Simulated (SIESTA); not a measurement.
**Energy of GaP along an even scaling of the cell**

System: GaP (F-43m, 2 atoms in the cell).
Method: Kohn-Sham DFT of a periodic cell, PBE, PseudoDojo 0.4 standard, converted to PSML, no spin polarisation (SIESTA 5.4.2).

The 7 runs differ only in the geometry, by an even scaling of the cell at fixed fractional positions. The structure derives from an entry of the Crystallography Open Database.

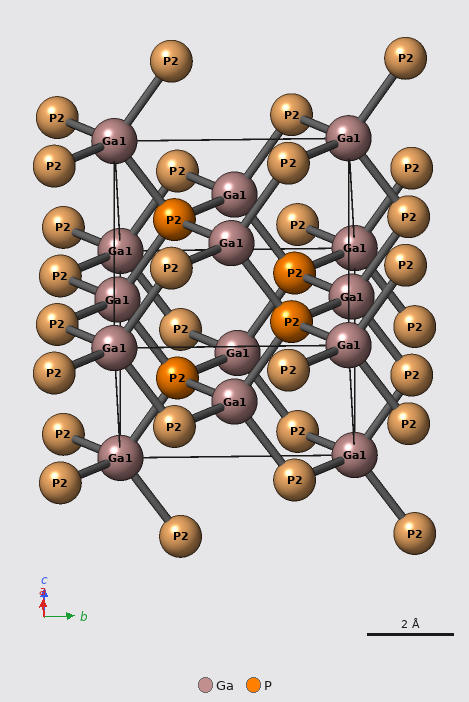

Figure 1. The structure of run 4 (ball-and-stick view of the cell 4 times as large as that of the calculation, set on its symmetry axes, seen at an oblique angle; neighbours outside the cell are drawn fainter; atoms are numbered from 1 in the order of the input). An atom can appear more than once, as a periodic image.

## Input of run 4
```
SystemName                      GaP
SystemLabel                     GaP
NumberOfSpecies                 2
NumberOfAtoms                   2
%block ChemicalSpeciesLabel
  1  31 Ga
  2  15 P
%endblock ChemicalSpeciesLabel

LatticeConstant                 1.0 Ang
%block LatticeVectors
     0.0000000000     2.7252500000     2.7252500000
     2.7252500000     0.0000000000     2.7252500000
     2.7252500000     2.7252500000     0.0000000000
%endblock LatticeVectors
AtomicCoordinatesFormat         Fractional
%block AtomicCoordinatesAndAtomicSpecies
     0.0000000000     0.0000000000     0.0000000000  1  Ga
     0.7500000000     0.7500000000     0.7500000000  2  P
%endblock AtomicCoordinatesAndAtomicSpecies

%block kgrid.MonkhorstPack
    8   0   0  0.0
    0   8   0  0.0
    0   0   8  0.0
%endblock kgrid.MonkhorstPack
XC.Functional                   GGA
XC.Authors                      PBE
PAO.BasisSize                   DZP
PAO.EnergyShift                 0.003 Ry
Mesh.Cutoff                     800 Ry
OccupationFunction              FD
ElectronicTemperature           0.05 eV
MaxSCFIterations                120
SCF.MustConverge                false
SCF.Mixer.Method                Pulay
SCF.Mixer.Weight                0.25
SCF.Mixer.History               8
SCF.DM.Tolerance                5.0e-05
SCF.H.Tolerance                 1.0e-03 eV
WriteForces                     true
Charge.Mulliken                 end
%block PAO.Basis
  Ga 4
  n=4 0 2
    6.575 0.000
  n=4 1 2
    9.448 0.000
  n=3 2 2
    3.582 0.000
  n=4 2 1
    9.448
%endblock PAO.Basis
```

Command:
```bash
siesta < GaP.fdf > GaP.out 2>&1
```

Run 3 differs from it as follows:
```diff
-     0.0000000000     2.7252500000     2.7252500000
-     2.7252500000     0.0000000000     2.7252500000
-     2.7252500000     2.7252500000     0.0000000000
+     0.0000000000     2.7069591804     2.7069591804
+     2.7069591804     0.0000000000     2.7069591804
+     2.7069591804     2.7069591804     0.0000000000
```

## Results, with one run withheld

```tsv
run	volume per atom (Å³)	free energy per atom, from the lowest run given (meV)	pressure (GPa)	gap on the mesh (eV)
1	19.026	53.35	9.52	1.52
2	19.431	32.33	7.16	1.57
3	19.836	?	?	?
4	20.240	6.88	3.08	1.64
5	20.645	1.29	1.40	1.63
6	21.050	0.00	−0.13	1.58
7	21.455	2.12	−1.53	1.50
```

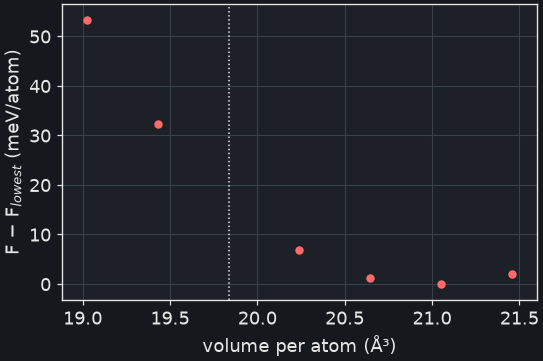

Figure 2. Free energy per atom of the runs given; the dotted line marks run 3.

Fit the runs given and predict run 3.

A cubic polynomial in V^(−2/3) (the Birch–Murnaghan form), fitted to the 6 runs given, misses them by at most 0.09 meV per atom. With x = V^(−2/3) − 0.13448 Å⁻², it reads F = 6.1953 + 4097.3 x + 6.7135e+05 x² + 2.0778e+06 x³ (meV per atom). At run 3 it gives 17.01 meV per atom, and the run itself gives 17.03. The slope of the fit gives a pressure −dF/dV of 4.99 GPa there, and the run prints 5.00 GPa. The fit has its minimum at 20.998 Å³ per atom, where V d²F/dV² gives 76.3 GPa: the bulk modulus at this level, since symmetry fixes the shape and the positions. The gap on the mesh lies between 1.50 eV (run 7) and 1.64 eV (run 4); run 3 has 1.61 eV. These are gaps of this functional on this mesh, which can miss the band edges; they aren't the measured gap.

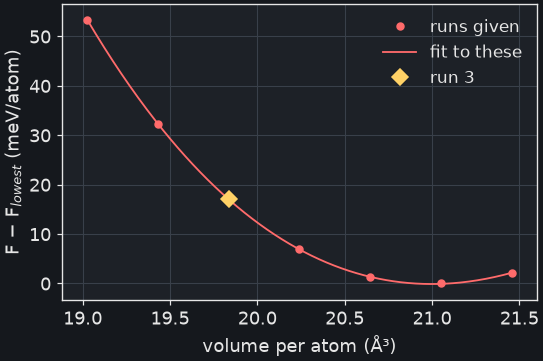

Figure 3. The fit and the withheld run.

## Some lines of the output (run 3)
```
[...]
reinit: System Name: GaP
reinit: System Label: GaP
outcell: Cell volume (Ang**3)        :     39.6712
stepf: Fermi-Dirac step function
siesta: Etot    =     -2269.381061
siesta: FreeEng =     -2269.381061
        iscf     Eharris(eV)        E_KS(eV)     FreeEng(eV)     dDmax    Ef(eV) dHmax(eV)
siesta: E_KS(eV) =            -2269.7476
siesta: E_KS - E_eggbox =     -2269.7476
siesta: Etot    =     -2269.747629
siesta: FreeEng =     -2269.747629
siesta:         Fermi =      -4.555759
siesta: Cell volume =         39.671180 Ang**3
    Orbital volume contribution        =           2.637971 eV
```

Notes: Points of doubt noted for this run: mulliken charges mean little with such far-reaching orbitals. With a small basis of atomic orbitals these values can differ much from converged plane-wave results.

Run times: 7 timed runs behind this (PBE single point; inputs of 2 atoms) took 45 to 57 s of wall time each (median 51 s), on one thread of AMD EPYC 9R45 (Zen 5). Launch command of the longest: `siesta GaP.fdf > GaP.out 2>&1`. The hosts were shared, so the times are rough.
